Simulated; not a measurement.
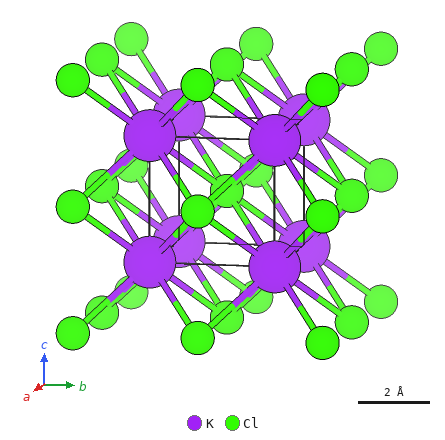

Structure drawing (ball-and-stick), viewed slightly off an axis. Atoms at the boundary of the conventional unit cell (the box) are drawn once for each face, edge or corner they touch. Some neighbours outside the box are added.

The composition is KCl.

Q: Give the prototype.

A: Caesium chloride (CsCl, B2) type.

Q: What is Cl bonded to?

A: Eight K in a cubic arrangement at about 3.1 Å.

Q: Give the coordination environment of K.

A: Eight Cl in a cubic arrangement at about 3.1 Å.

Q: In how many dimensions do the bonds extend?

A: The bonds build a three-dimensional framework.

Starting structure: a structure as deposited in the Crystallography Open Database. Earlier steps of the study may have refined or changed the cell and positions. It was run through an electronic-structure code as a DFT input.

The run behind this (2 atoms in its input) took 6.1 s (wall time) on one thread of Intel Xeon Platinum 8375C (Ice Lake), with a peak memory of 0.38 GiB. The host was shared, so the time is rough. The program was a development build.
